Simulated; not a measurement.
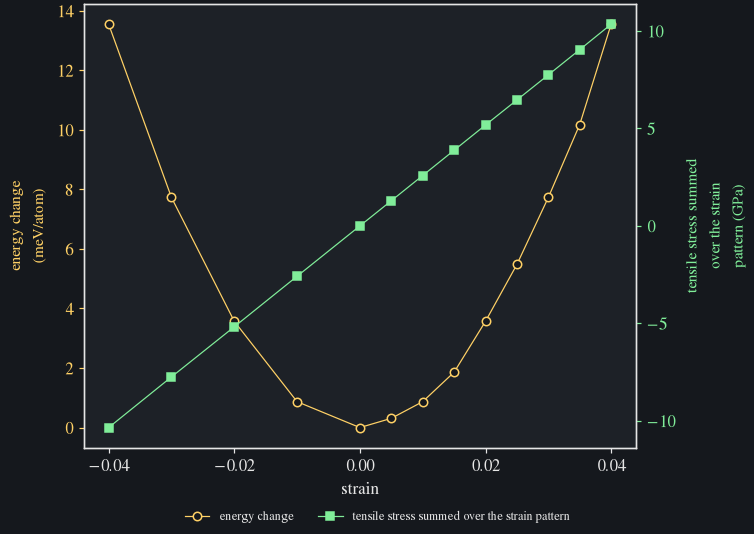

The figure shows the energy change and tensile stress summed over the strain pattern against strain for SiC, space group P6_3mc (No. 186).

Cell as given: a = 3.076 Å, b = 3.076 Å, c = 5.048 Å, α = 90.00°, β = 90.00°, γ = 120.00°; 4 atoms.

Calculation: homogeneous strain of a crystal along one Voigt pattern with engineering shear, fractional coordinates fixed, by plane-wave density functional theory with PAW datasets, free energies less that of the undisturbed cell; scalar-relativistic. Level: r2SCAN, no spin polarisation.

- wave cutoff: 300 eV
- k mesh: 6×6×4
- occupations: Gaussian
- smearing width: 0.05 eV
- k shift: (0, 0, 0) (mesh steps)
- start: as given
- strain pattern: (0, 0, 0, 0, 0, 1) (xx yy zz yz xz xy with engineering shear)

The points at strain −0.03, −0.01, 0.02 and 0.04 follow from computed ones by symmetry.

Give the values behind the plot as a table.

| strain | energy change (meV/atom) | tensile stress summed over the strain pattern (GPa) |
| --- | --- | --- |
| −0.040 | 13.55 | −10.3 |
| −0.030 | 7.73 | −7.8 |
| −0.020 | 3.57 | −5.2 |
| −0.010 | 0.87 | −2.6 |
| 0.000 | 0.00 | 0.0 |
| 0.005 | 0.31 | 1.3 |
| 0.010 | 0.87 | 2.6 |
| 0.015 | 1.86 | 3.9 |
| 0.020 | 3.57 | 5.2 |
| 0.025 | 5.48 | 6.5 |
| 0.030 | 7.73 | 7.8 |
| 0.035 | 10.18 | 9.0 |
| 0.040 | 13.55 | 10.3 |

Note: coarse k mesh; cutoff under the advised one; reference crystal is not relaxed.

Cost: 9 of the runs behind this (r2SCAN single point; inputs of 4 atoms) took 4.1 to 10 s of wall time each (median 9.8 s), on one thread of AMD EPYC (Zen 3). Launch command: `dft run input.yaml --threads 1 --pin off --max-ram 2560MiB --backend cpu --events-out ev --progress --plain --runs-dir out`. The hosts were shared with other jobs. The program was a development build.
